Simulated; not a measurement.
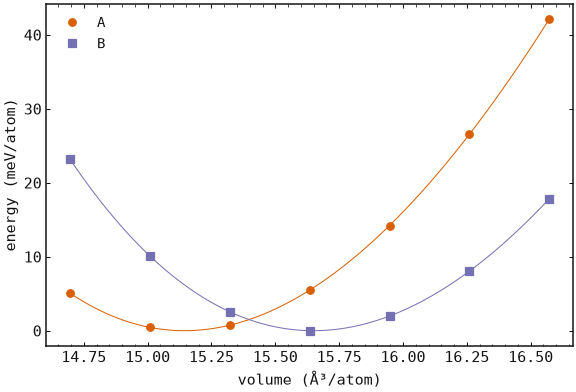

The figure compares two calculations of the energy against volume, each curve from its own zero. The first is for TiAl₃, space group I4/mmm (No. 139).

The cell holds 4 atoms.

Method: plane-wave DFT, no spin polarisation; energies at scaled volumes of the given cell, shape and fractions fixed, counted from the fit's minimum, third-order Birch-Murnaghan fit. Level: r2SCAN.

- k mesh: 10×10×10
- occupations: Fermi–Dirac
- smearing width: 0.05 eV
- potentials: built-in PAW
- wave cutoff: 500 eV
- density cutoff: 2000 eV

In the second, the level changes from r2SCAN to LDA. The second calculation uses wave cutoff 420.0 eV.

**Which of A and B is the second calculation, and what did the change do?**

A. The equilibrium volume falls from 15.65 to 15.14 Å³/atom (−3.3 %) and the bulk modulus hardly changes (115 and 117 GPa).

For both, limits of the calculation: the atomic fractions, and in a volume scan the shape, are frozen while scaling, which makes layered, chain and framework solids too stiff.

V0 and the bulk modulus come from third-order Birch–Murnaghan fits.

Wall times with 4 atoms in the input: LDA single point (7 runs), 5.2 to 9.9 s each; r2SCAN single point (7 runs), 11 to 16 s each; LDA equation of state, 50 s; r2SCAN equation of state, 91 s. They ran on one thread of Intel Xeon at 2.3 GHz. This isn't a like-for-like benchmark. The hosts were shared, and the program was a development build.
